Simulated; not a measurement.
Run report: Bi$_{2}$S$_{3}$, field-gradient calculation (part 1 of 2)

The run: field-gradient calculation of Bi$_{2}$S$_{3}$ (Pnma, 20 atoms in the cell). Method and program: DFT, PBE, plane waves, PAW, no spin polarisation.

The structure derives from an entry of the Crystallography Open Database. Figures and captions count atoms from 1; the log counts them from 0 in places.

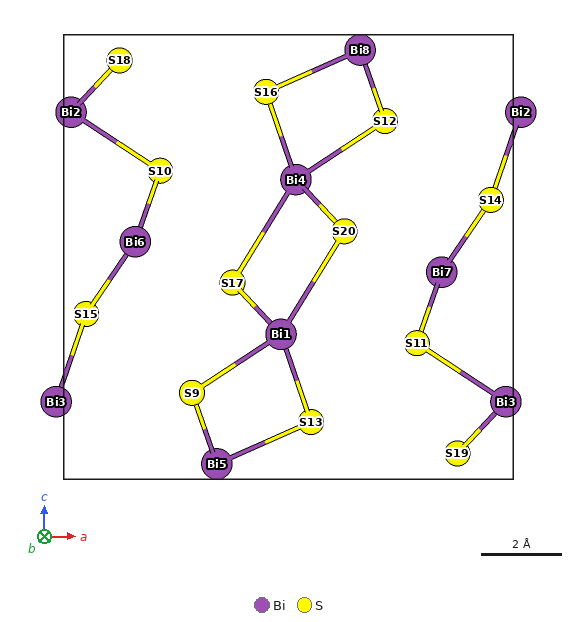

Fig. 1: The structure (ball-and-stick view of the cell of the calculation, along the b axis; atoms are numbered from 1 in the order of the input).

### Summary

```csv
quantity,value
outcome,converged
space group (tolerance 0.01 Å),Pnma (62)
electrons treated,192
free energy,−110004.1619 eV
Fermi energy,8.446 eV
gap on the k-point mesh,1.43 eV
pressure,2.32 GPa
field gradient V_zz (10²¹ V/m²),"Bi −11.24, Bi −11.24, Bi −11.24, Bi −11.24, Bi −23.81, Bi −23.81, Bi −23.81, Bi −23.81 (the first 8 of 20 sites)"
largest force (length of the vector),0.241 eV/Å
hardware,"2 threads of Arm Neoverse N1, 54 GiB of memory available, shared host"
wall time,1.8 min (CPU time 3.6 min)
peak memory,1.7 GiB
```

Settings noted for this run: basis.ecutrho_ratio = 8. Warnings of the run: the field gradients leave out spin–orbit coupling. Spin–orbit coupling is left out, which matters for Bi.

### Input file
```yaml
crystal:
  lattice:
    - [11.316, 0.0, 0.0]
    - [0.0, 3.9709, 0.0]
    - [0.0, 0.0, 11.178]
  atoms:
    - { symbol: Bi, position: [0.48339, 0.25, 0.32581] }
    - { symbol: Bi, position: [0.01661, 0.75, 0.82581] }
    - { symbol: Bi, position: [0.98339, 0.25, 0.17419] }
    - { symbol: Bi, position: [0.51661, 0.75, 0.67419] }
    - { symbol: Bi, position: [0.34069, 0.75, 0.03429] }
    - { symbol: Bi, position: [0.15931, 0.25, 0.53429] }
    - { symbol: Bi, position: [0.84069, 0.75, 0.46571] }
    - { symbol: Bi, position: [0.65931, 0.25, 0.96571] }
    - { symbol: S, position: [0.2854, 0.25, 0.1941] }
    - { symbol: S, position: [0.2146, 0.75, 0.6941] }
    - { symbol: S, position: [0.7854, 0.25, 0.3059] }
    - { symbol: S, position: [0.7146, 0.75, 0.8059] }
    - { symbol: S, position: [0.55, 0.75, 0.1284] }
    - { symbol: S, position: [0.95, 0.25, 0.6284] }
    - { symbol: S, position: [0.05, 0.75, 0.3716] }
    - { symbol: S, position: [0.45, 0.25, 0.8716] }
    - { symbol: S, position: [0.3756, 0.75, 0.4423] }
    - { symbol: S, position: [0.1244, 0.25, 0.9423] }
    - { symbol: S, position: [0.8756, 0.75, 0.0577] }
    - { symbol: S, position: [0.6244, 0.25, 0.5577] }
kpoints:
  mp_grid: { grid: [3, 7, 3] }
scf:
  occupations: { method: fermi_dirac, width: 0.02 }
hamiltonian:
  xc: pbe
  pseudopotentials: { kind: paw }
output:
  forces: true
  stress: true
  populations: true
  efg:
    quadrupole_moments_barn: { Bi: -0.516, S: -0.0694 }
    contact_densities: true
  write_density: true
  write_potential: true
  elf: true
  volumetric_format: npy
basis:
  ecutrho_ratio: 8
```

Run as:
```bash
dft run input.yaml --threads 2 --pin off --max-ram 5120MiB --backend cpu --events-out ev --progress --plain --runs-dir out
```

### Log
```
Bi: output.efg is read without spin–orbit coupling, which moves field gradients at and beside such atoms by some per cent and up to a factor of two; PAW files take it under magnetization.noncollinear and magnetization.spin_orbit
Engine: dft, aarch64-unknown-linux-gnu
Pseudopotentials: kind: paw
Pseudopotential: Bi, paw, valence charge 15, recommended cutoff 420 eV (normal), Bi.paw
Pseudopotential: S, paw, valence charge 6, recommended cutoff 420 eV (normal), S.paw
Functional definition: PBE
  parameter kappa = 0.804
  parameter beta = 0.06672455060314922
  exchange = pbe_x(kappa = kappa, mu = beta*pi^2/3)
  correlation = pbe_c(beta = beta)
Crystal: 20 atoms, lattice volume = 502.280 Å³
Basis set: ecut = 420 eV, 9841 PW (Γ), exchange–correlation on 216×80×216 points (8 copies of the dense FFT grid, shifted against one another)
Bands: 116, of which v1, the nominal top of the filled ones, is band 96 counted from 1 (95 counted from 0)
Symmetry: 8 space group operations
Space group: Pnma (ITA 62), of the structure as read, at distance tolerance 7.9e-5 Å
k-points: 16 of 63
Non-local potential: Bi, projectors of the file, l = 0: 2, l = 1: 2, l = 2: 2, l = 3: 2
Non-local potential: S, projectors of the file, l = 0: 2, l = 1: 2, l = 2: 2
PAW form: soft (Blöchl's): semilocal exchange-correlation on the pseudo side does not see the compensation charge
PAW one-centre angular grid: Bi, 590 points (default); XC on 64 Gauss nodes
PAW one-centre angular grid: S, 110 points (default); XC on 64 Gauss nodes
Initial density: superposition of atomic densities (neutral atoms: chi_scale 0, normalization atom), corrected by the library's trained network
Initial wavefunctions: pseudopotential atomic-orbital guess
Functional: x = pbe(κ = 0.804, μ = 0.2195149727645171), c = pbe(β = 0.06672455060314922)
SCF iter   1: F=—  HF=-110004.164791 eV  |F-HF|=—  |Δ(HF+E_count)|=         —  Δρ=1.28e-3  dr2=7.51e-3  ethr=1.77e-3  ⟨swp⟩=6.0  Hψ=7305  notcnv=0  defer=8
preconditioner: auto → Resta (q_TF=auto, 2.324 Å⁻¹)  ε∞=3.1  [insulator: Δε(μ)=1.436 eV  Ē_g=15.790 eV  σ=0.020 eV  W_gap=1.00  n_scr=114 (ndim 8)  ℏωp=23.0 eV  f_vac=0.012  D(μ)=0.00/eV (n_scr^D=0)  ε∞_Penn≈3.1]
SCF iter   2: F=—  HF=-110004.160009 eV  |F-HF|=—  |Δ(HF+E_count)|=   4.78e-3  Δρ=6.87e-4  dr2=1.34e-3  ethr=3.91e-6  ⟨swp⟩=2.0  Hψ=3768  notcnv=0  defer=201
SCF iter   3: F=—  HF=-110004.161314 eV  |F-HF|=—  |Δ(HF+E_count)|=   1.30e-3  Δρ=3.41e-4  dr2=3.35e-4  ethr=6.95e-7  ⟨swp⟩=3.0  Hψ=3356  notcnv=0  defer=201
SCF iter   4: F=—  HF=-110004.161980 eV  |F-HF|=—  |Δ(HF+E_count)|=   6.66e-4  Δρ=6.87e-5  dr2=2.52e-5  ethr=1.75e-7  ⟨swp⟩=2.0  Hψ=2530  notcnv=0  defer=201
SCF iter   5: F=—  HF=-110004.161904 eV  |F-HF|=—  |Δ(HF+E_count)|=   7.52e-5  Δρ=2.43e-5  dr2=6.92e-6  ethr=1.31e-8  ⟨swp⟩=2.0  Hψ=3170  notcnv=0  defer=201
SCF iter   6: F=—  HF=-110004.161909 eV  |F-HF|=—  |Δ(HF+E_count)|=   4.93e-6  Δρ=9.33e-6  dr2=9.20e-7  ethr=3.60e-9  ⟨swp⟩=2.0  Hψ=2435  notcnv=0  defer=201
SCF iter   7: F=—  HF=-110004.161910 eV  |F-HF|=—  |Δ(HF+E_count)|=   7.44e-7  Δρ=4.57e-6  dr2=1.72e-7  ethr=4.79e-10  ⟨swp⟩=2.0  Hψ=2468  notcnv=0  defer=201
SCF iter   8: F=-110004.161910 eV  HF=-110004.161910 eV  |F-HF|=1.16e-9  |Δ(HF+E_count)|=   7.94e-8  Δρ=1.70e-6  dr2=1.17e-8  ethr=5.21e-11  ⟨swp⟩=14.0  Hψ=14835  notcnv=0
SCF 1 converged in 8 iterations: F = -110004.161910 eV  dr2 = 1.17e-8
  greatest PAW one-centre occupation: 0.990 electrons in one spin orbital (limit 2), on the Bi atom at site 6 (counted from 0), in its partial waves of l = 2
```

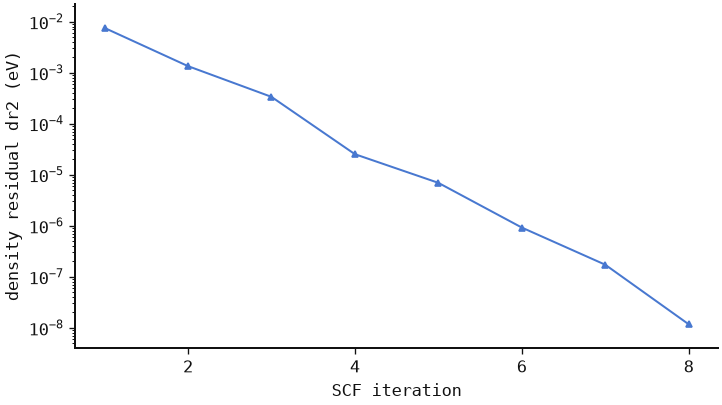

Fig. 2: Convergence of the self-consistent field: density residual dr2 against the SCF iteration. The residual falls at every step.

```
SCF converged after 8 iterations
Free energy (F): -110004.161910 eV
Harris-Foulkes:  -110004.161910 eV  (|F-HF|=1.16e-9)
Internal energy: -110004.161910 eV  (E = F + TS)
E sigma→0 (E₀):  -110004.161910 eV
Fermi energy:    8.446073 eV
--- Per-component energies (eV) ---
  E_band       = -908.148334
  E_kinetic    = 3687.519106
  E_local      = -14350.149311  (includes V_loc(G=0)·N_el)
  E_nonlocal   = 4843.703882
  E_hartree    = 4733.636353
  E_xc         = -2380.664255
  E_vxc        = -2207.943485  (∫ρ·V_xc dr)
  E_paw        = -92507.065207  (= ΣΔE_a)
  E_vpaw       = -2348.558875  (= ΣTr[D̂ρ^β])
  E_aug_tail   = 0.000171  (compensation charges beyond the density's cutoff)
  E_ewald      = -14031.142649
  E_smearing   = -0.000000  (= −TS)
  E_closure    = -0.000000  (closes the sum)
  Σ components = -110004.161910   (vs F -110004.161910, Δ=0.00e0)
--- Forces (eV/Å), atoms counted from 1 ---
  atom   1  Bi     0.23768058     0.00000000    -0.04103583
  atom   2  Bi    -0.23768058     0.00000000    -0.04103583
  atom   3  Bi     0.23768058    -0.00000000     0.04103583
  atom   4  Bi    -0.23768058    -0.00000000     0.04103583
  atom   5  Bi    -0.16287339    -0.00000000    -0.15099042
  atom   6  Bi     0.16287339    -0.00000000    -0.15099042
  atom   7  Bi    -0.16287339     0.00000000     0.15099042
  atom   8  Bi     0.16287339     0.00000000     0.15099042
  atom   9  S     -0.16559635    -0.00000000    -0.05283223
  atom  10  S      0.16559635    -0.00000000    -0.05283223
  atom  11  S     -0.16559635     0.00000000     0.05283223
  atom  12  S      0.16559635     0.00000000     0.05283223
  atom  13  S      0.15813273     0.00000000     0.11719786
  atom  14  S     -0.15813273    -0.00000000     0.11719786
  atom  15  S      0.15813273     0.00000000    -0.11719786
  atom  16  S     -0.15813273     0.00000000    -0.11719786
  atom  17  S     -0.03152640    -0.00000000     0.15081319
  atom  18  S      0.03152640     0.00000000     0.15081319
  atom  19  S     -0.03152640    -0.00000000    -0.15081319
  atom  20  S      0.03152640     0.00000000    -0.15081319
  max |Σ_I F_I| component: 1.11e-16 eV/Å
--- Stress (GPa, compression-positive) ---
        2.735160      -0.000000      -0.000000
       -0.000000       2.350031       0.000000
       -0.000000       0.000000       1.880400
  P = ⅓ Tr σ = 2.3219 GPa (23.219 kbar)
--- PAW observables at the nuclei: V_zz in 10²¹ V/m², potentials from the cell's mean, atoms counted from 1 ---
  atom   1  Bi V_zz =   -11.235309   η = 0.7991   by run symmetry: allowed   C_q = +140.1810 MHz
            electrostatic potential = -17827.784060 V   contact ρ = 17906683.496154 e/Å³
  atom   2  Bi V_zz =   -11.235309   η = 0.7991   by run symmetry: allowed   C_q = +140.1810 MHz
            electrostatic potential = -17827.784060 V   contact ρ = 17906683.496154 e/Å³
  atom   3  Bi V_zz =   -11.235309   η = 0.7991   by run symmetry: allowed   C_q = +140.1810 MHz
            electrostatic potential = -17827.784060 V   contact ρ = 17906683.496154 e/Å³
  atom   4  Bi V_zz =   -11.235309   η = 0.7991   by run symmetry: allowed   C_q = +140.1810 MHz
            electrostatic potential = -17827.784060 V   contact ρ = 17906683.496154 e/Å³
  atom   5  Bi V_zz =   -23.806920   η = 0.0479   by run symmetry: allowed   C_q = +297.0348 MHz
            electrostatic potential = -17827.807413 V   contact ρ = 17906666.742099 e/Å³
  atom   6  Bi V_zz =   -23.806920   η = 0.0479   by run symmetry: allowed   C_q = +297.0348 MHz
            electrostatic potential = -17827.807413 V   contact ρ = 17906666.742099 e/Å³
  atom   7  Bi V_zz =   -23.806920   η = 0.0479   by run symmetry: allowed   C_q = +297.0348 MHz
            electrostatic potential = -17827.807413 V   contact ρ = 17906666.742099 e/Å³
  atom   8  Bi V_zz =   -23.806920   η = 0.0479   by run symmetry: allowed   C_q = +297.0348 MHz
            electrostatic potential = -17827.807413 V   contact ρ = 17906666.742099 e/Å³
  atom   9  S  V_zz =    -2.804905   η = 0.5441   by run symmetry: allowed   C_q = +4.7069 MHz
            electrostatic potential = -1636.001259 V   contact ρ = 19771.327184 e/Å³
  atom  10  S  V_zz =    -2.804905   η = 0.5441   by run symmetry: allowed   C_q = +4.7069 MHz
            electrostatic potential = -1636.001259 V   contact ρ = 19771.327184 e/Å³
  atom  11  S  V_zz =    -2.804905   η = 0.5441   by run symmetry: allowed   C_q = +4.7069 MHz
            electrostatic potential = -1636.001259 V   contact ρ = 19771.327184 e/Å³
  atom  12  S  V_zz =    -2.804905   η = 0.5441   by run symmetry: allowed   C_q = +4.7069 MHz
            electrostatic potential = -1636.001259 V   contact ρ = 19771.327184 e/Å³
  atom  13  S  V_zz =    +4.598844   η = 0.9237   by run symmetry: allowed   C_q = -7.7172 MHz
            electrostatic potential = -1635.986906 V   contact ρ = 19770.649049 e/Å³
  atom  14  S  V_zz =    +4.598844   η = 0.9237   by run symmetry: allowed   C_q = -7.7172 MHz
            electrostatic potential = -1635.986906 V   contact ρ = 19770.649049 e/Å³
  atom  15  S  V_zz =    +4.598844   η = 0.9237   by run symmetry: allowed   C_q = -7.7172 MHz
            electrostatic potential = -1635.986906 V   contact ρ = 19770.649049 e/Å³
  atom  16  S  V_zz =    +4.598844   η = 0.9237   by run symmetry: allowed   C_q = -7.7172 MHz
            electrostatic potential = -1635.986906 V   contact ρ = 19770.649049 e/Å³
  atom  17  S  V_zz =    -9.462597   η = 0.2226   by run symmetry: allowed   C_q = +15.8790 MHz
            electrostatic potential = -1636.095208 V   contact ρ = 19770.750513 e/Å³
  atom  18  S  V_zz =    -9.462597   η = 0.2226   by run symmetry: allowed   C_q = +15.8790 MHz
            electrostatic potential = -1636.095208 V   contact ρ = 19770.750513 e/Å³
  atom  19  S  V_zz =    -9.462597   η = 0.2226   by run symmetry: allowed   C_q = +15.8790 MHz
            electrostatic potential = -1636.095208 V   contact ρ = 19770.750513 e/Å³
  atom  20  S  V_zz =    -9.462597   η = 0.2226   by run symmetry: allowed   C_q = +15.8790 MHz
            electrostatic potential = -1636.095208 V   contact ρ = 19770.750513 e/Å³
--- Band table (eV; the first three rows and the last of 16) ---
  k-point 0: bands = ["-14.8284", "-14.8276", "-14.8237", "-14.8236", "-14.8113", "-14.8086", "-14.8070", "-14.8067", "-14.8066", "-14.8052", "-14.8031", "-14.8029", "-14.7934", "-14.7924", "-14.7864", "-14.7862", "-14.7830", "-14.7821", "-14.7812", "-14.7778", "-14.7770", "-14.7768", "-14.7759", "-14.7753", "-14.7749", "-14.7722", "-14.7706", "-14.7692", "-14.7687", "-14.7680", "-14.7645", "-14.7631", "-14.7532", "-14.7518", "-14.7447", "-14.7438", "-14.7416", "-14.7415", "-14.7394", "-14.7392", "-6.3228", "-5.9345", "-5.4848", "-5.3967", "-5.3947", "-4.9839", "-4.5014", "-4.0927", "-4.0139", "-3.8482", "-3.6742", "-3.6159", "-1.9299", "-1.8002", "-1.6385", "-1.2098", "-1.1721", "-1.1149", "-0.2101", "0.5286", "3.3108", "3.7618", "3.9221", "4.0680", "4.6084", "4.7169", "4.7531", "4.7595", "5.0379", "5.0815", "5.4216", "5.4330", "5.4471", "5.6015", "5.7050", "5.7614", "5.7679", "5.9368", "6.0693", "6.2405", "6.3557", "6.6723", "6.6957", "6.7081", "6.7522", "6.8758", "6.9305", "6.9711", "6.9925", "7.0082", "7.2412", "7.2974", "7.5087", "7.5103", "7.5440", "7.5978", "9.1562", "9.4778", "9.6257", "9.9019", "10.2238", "10.2319", "10.3564", "10.6551", "10.7466", "10.7479", "10.7864", "11.0911", "11.1131", "11.1899", "11.3032", "11.3879", "11.5355", "11.5400", "11.9456", "11.9977"]
  k-point 1: bands = ["-14.8280", "-14.8275", "-14.8240", "-14.8240", "-14.8106", "-14.8093", "-14.8070", "-14.8068", "-14.8064", "-14.8057", "-14.8030", "-14.8029", "-14.7923", "-14.7909", "-14.7893", "-14.7879", "-14.7818", "-14.7812", "-14.7804", "-14.7782", "-14.7781", "-14.7777", "-14.7749", "-14.7744", "-14.7733", "-14.7712", "-14.7707", "-14.7699", "-14.7692", "-14.7684", "-14.7648", "-14.7640", "-14.7527", "-14.7519", "-14.7445", "-14.7441", "-14.7415", "-14.7415", "-14.7394", "-14.7393", "-6.2277", "-5.9914", "-5.7254", "-5.6048", "-4.8815", "-4.8271", "-4.6458", "-4.2190", "-3.9034", "-3.8583", "-3.6954", "-3.6877", "-2.0024", "-1.7740", "-1.6864", "-1.6352", "-0.9296", "-0.6225", "-0.1877", "0.3049", "3.4412", "3.6826", "3.7688", "3.8405", "4.5392", "4.6271", "4.7154", "5.0157", "5.1735", "5.3265", "5.3302", "5.3542", "5.5289", "5.5701", "5.8221", "5.9221", "5.9942", "6.0473", "6.0754", "6.2703", "6.4120", "6.4550", "6.5788", "6.6641", "6.7591", "6.8145", "6.8263", "6.8888", "6.9261", "6.9699", "7.2289", "7.2624", "7.3294", "7.3939", "7.5843", "7.6822", "9.1964", "9.4100", "9.9276", "10.0736", "10.2316", "10.2540", "10.4393", "10.4972", "10.5486", "10.8431", "10.8582", "11.0297", "11.0825", "11.1261", "11.2606", "11.4159", "11.4636", "11.6485", "12.1292", "12.2699"]
```
